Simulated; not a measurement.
A periodic structure is given below.

```
O Ti
1.0
     2.97897    0.00000    0.00000
     0.00000    4.80530    0.00000
     0.00000    0.00000   29.61923
O Ti
6 12
Cartesian
  1.4895 0.0000 7.5000
  0.0000 0.0000 10.0799
  1.4895 0.0000 12.6597
  0.0000 0.0000 15.2396
  1.4895 0.0000 17.8195
  0.0000 0.0000 20.3993
  0.0000 1.2790 8.3600
  1.4895 3.5263 9.2199
  1.4895 1.2790 10.9398
  0.0000 3.5263 11.7998
  0.0000 1.2790 13.5197
  1.4895 3.5263 14.3796
  1.4895 1.2790 16.0995
  0.0000 3.5263 16.9595
  0.0000 1.2790 18.6794
  1.4895 3.5263 19.5394
  1.4895 1.2790 21.2593
  0.0000 3.5263 22.1192
```

Describe what this structure looks like.

It has the composition Ti$_{2}$O. The cell holds 18 atoms (12 Ti, 6 O), Z = 6. Numbers of contacts at bonding distance: Ti 3 to 6 (mean 5.6) and O 3 to 6 (mean 5.5). Some metal-metal contacts may not be counted.

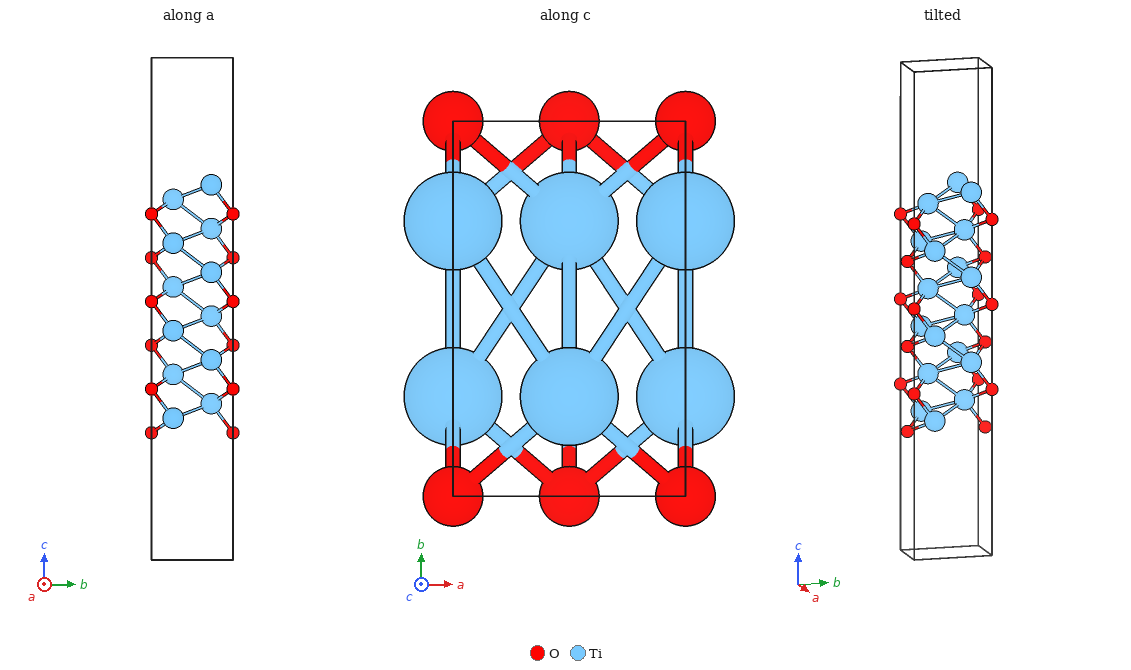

View along the a axis, along the c axis and slightly off an axis, drawn as a ball-and-stick model. The box is the simulation cell; atoms on or close to its faces, edges and corners are drawn wherever they repeat. Colours: titanium blue, oxygen red.

It derives from a structure based on an entry of the Crystallography Open Database, from which, or from its relaxed cell, a slab was cut. Earlier steps of the study, as a rule a relaxation of our own, may have changed the cell and positions, so they can lie some per cent off the listed ones. It was run through an electronic-structure code as a DFT input.

At this level of theory the run's own cell isn't at rest (forces up to 3.3 eV/Å), so its distances can differ from those at equilibrium, the more so the softer the solid.

Time and hardware: the PBE single point behind this (18 atoms in its input) took 59 s of wall time on 2 threads of Intel Xeon Platinum 8375C (Ice Lake), with a peak memory of 1.4 GiB. The command was `dft run input.yaml --threads 2 --pin off --max-ram 5120MiB --backend cpu --events-out ev --progress --plain --runs-dir out`. The host was shared, and the program was a development build.
